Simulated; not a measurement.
**ZnO: density, localisation and related maps**

Input file:

```
crystal:
  lattice:
    - [0.0, 2.3145, 2.3145]
    - [2.3145, 0.0, 2.3145]
    - [2.3145, 2.3145, 0.0]
  atoms:
    - { symbol: Zn, position: [0.0, 0.0, 0.0] }
    - { symbol: O, position: [0.75, 0.75, 0.75] }
basis:
  ecutwfc: 420
kpoints:
  mp_grid: { grid: [14, 14, 14] }
hamiltonian:
  xc: pbesol
scf:
  occupations: { method: gaussian, width: 0.02 }
output:
  forces: true
  stress: true
  eigenvalues: true
  write_density: true
  write_potential: true
  elf: true
  volumetric_format: npy
relax:
  adjacent_minimum: "off"
  f_tol: 0.005
  max_steps: 80
  cell: { stress_tol: 0.05 }
```

Run with:

```sh
dft run input.yaml --threads 2 --pin off --max-ram 5120MiB --backend cpu --events-out ev --progress --plain --runs-dir out
```

Below, planes, directions and counts refer to the conventional cell (a = 4.55 Å, b = 4.55 Å, c = 4.55 Å, α = 90.00°, β = 90.00°, γ = 90.00°).

The fields are those of the relaxed geometry.

Space group F-43m.

Level of theory: DFT PBEsol, scalar-relativistic, plane waves, PAW.

The density is the valence pseudo-density of a PAW calculation; it isn't the true density close to the nuclei.

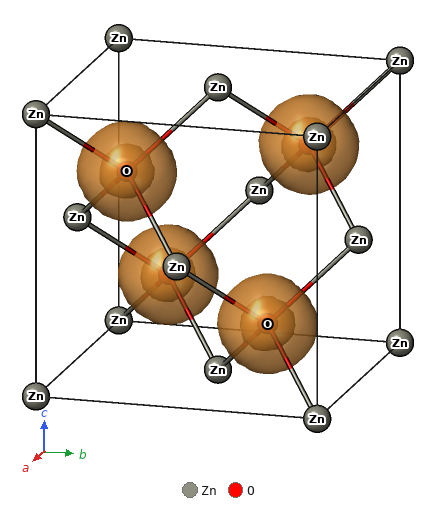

Figure 1. Isosurface of the electron localisation function at 0.75 (orange), seen slightly off an axis. Only the valence region is drawn (cores and ρ < 0.01 e/Å³ removed). Sticks mark near contacts.

### Describe the localisation domains.

The surface consists of four regions wrapped around O (the valence shell of each), counted in one cell of 8 atoms. Regions shared between cells count once. Profiles from the grid: Zn–O (1.97 Å): the ELF peaks at about 0.85 in the valence shell of O, 0.6 Å from its nucleus, and is about 0.25 at the midpoint; no localised pair shows between them.

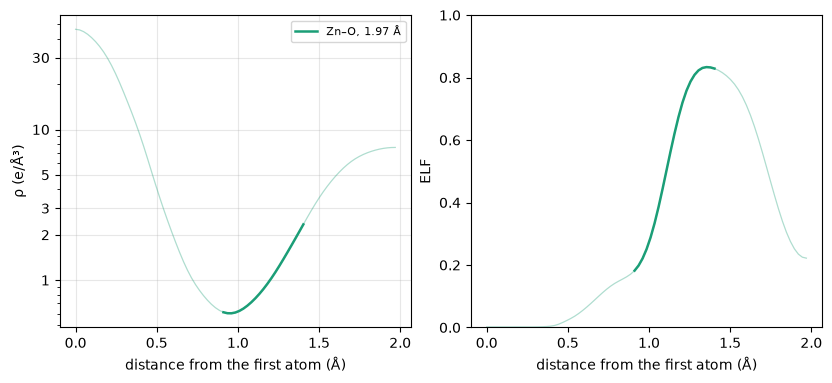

Figure 2. Valence electron density and ELF along straight lines between neighbouring atoms. Thin, pale parts lie inside the atomic spheres.

### What can be read from the curves?

Zn–O (1.97 Å): ρ is about 0.61 e/Å³ halfway; the ELF peaks at about 0.85 in the valence shell of O, 0.6 Å from its nucleus, and is about 0.25 at the midpoint: no localised pair shows between them.

### Does the calculation give a band gap?

It is gapped, with a Kohn–Sham gap of 0.60 eV on the k-point mesh (the band edges may lie off the mesh, which would make the gap smaller).

Timing: a run of the PBEsol cell relaxation behind this (2 atoms in its input) took 16 s of wall time on 2 threads of Arm Neoverse V1, with a peak memory of 0.35 GiB. The host was shared, and the program was a development build.
